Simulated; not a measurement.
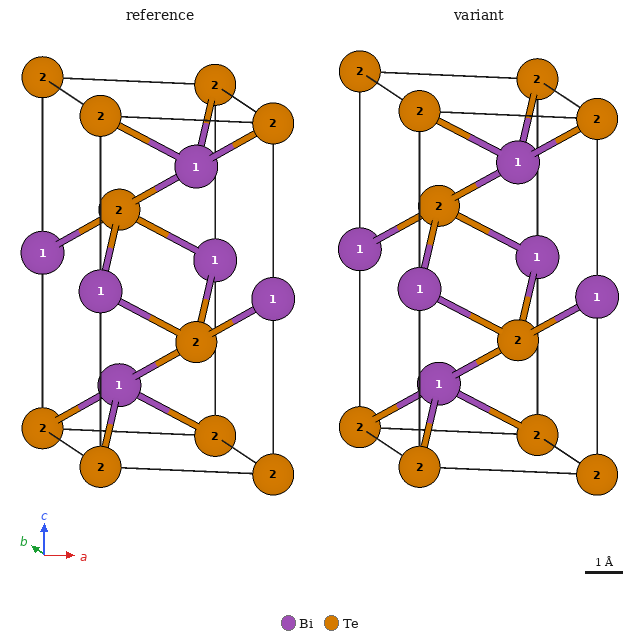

Left: a symmetric starting cell of BiTe. Right: the same structure after one change, at the same scale. A ball-and-stick model of the conventional cell (3 times the calculation's cell), seen from a free direction. Lengths and directions refer to the drawn axes.

These are results of an electronic-structure code, DFT PBEsol, scalar-relativistic, plane waves, PAW, not measurements. Settings: plane-wave cutoff 420 eV; k-point mesh 12 × 12 × 12; occupations gaussian; smearing width 0.1 eV; no spin polarisation.

**What distinguishes the right structure from the left one?**

The cell is strained by +1.4 % along c and +2.9 % across it (volume +7.2 %), the atoms keeping their fractional coordinates. No relaxation follows. The starting cell wasn't computed here and needn't be at equilibrium, so pressure and forces aren't due to the change alone.

**What does the change do?**

The pressure is −5.2 GPa (not all of it need come from the change, since the unchanged cell can be under pressure at this level too). The principal stresses (compression positive) are −4.2 GPa along c and −5.6 GPa across it. All forces vanish by symmetry. Near-neighbour distances before and after: Bi–Te 3.252 → 3.332 Å. The space group stays R-3m (No. 166).

The PBEsol single point behind this (2 atoms in its input) took 34 s (wall time) on one thread (processor not recorded). The command was `dft run input.yaml --threads 1 --pin off --max-ram 1331MiB --backend cpu --events-out ev --progress --plain --runs-dir out`. The program was a development build.
